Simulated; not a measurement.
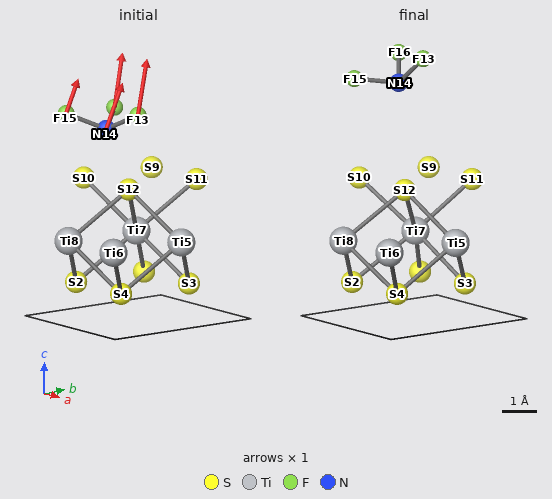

The structure of a slab of composition Ti4S8NF3 (cut from the P-3m1 phase) before (left) and after (right) a constrained relaxation, at one scale. The red arrows give the displacements, at their true length.

Style: ball-and-stick. Shown: the cell of the calculation, outlined in the plane, without the vacuum (origin shifted), slightly off an axis.

Case: 1 NF3 a cell, flat, over a bridge S-S site. The slab is the (0 0 1) face of TiS2 with NF3 on it. 4 atoms are held fixed.

Method: DFT PBE+D3(BJ), scalar-relativistic, plane waves, PAW. (plane-wave cutoff 420 eV; k-point mesh 3 × 3 × 1; occupations gaussian; smearing width 0.1 eV; no spin polarisation; dipole correction; atoms relaxed in a fixed cell; force threshold 0.04 eV/Å; at most 100 steps)

Describe what moved and what it gained.

After 15 accepted moves (17 points after the start) the energy has fallen by 2.844 eV per cell of the calculation. Largest force component: 4 eV/Å at the start, 0.0054 eV/Å at the end. The line search rejected the trial step at point 9 of the run, counted from 0. 1 step only repeated the SCF at the same geometry. The forces were under the threshold at step 10, but the run went on from there. The atom that moves furthest is an F atom (1.69 Å at 11° to the normal (+c side)). Largest moves by element: F 1.69 Å, N 1.46 Å, Ti 0.09 Å, S 0.03 Å. The cell doesn't change. Among the contacts that change: F–S 2.262 → 3.945 Å, N–S 2.333 → 3.478 Å, S–Ti 2.417 → 2.507 Å, S–Ti 2.417 → 2.341 Å. Bond angles that change, for instance: F–N–F 106.7° → 101.8°, S–Ti–S 180.0° → 175.8°, S–Ti–S 180.0° → 176.8°.

Limits of the set-up: the periodic images lie only 6.7 Å apart, so the values are limited by the cell's size.

The PBE+D3(BJ) relaxation behind this (16 atoms in its input) needed 3 min on 4 threads of Arm Neoverse V1, with a peak memory of 1.6 GiB. Command: `dft run input.yaml --threads 4 --pin off --max-ram 10240MiB --backend cpu --events-out ev --progress --plain --runs-dir out`. The host was shared, so the time is rough. The program was a development build.
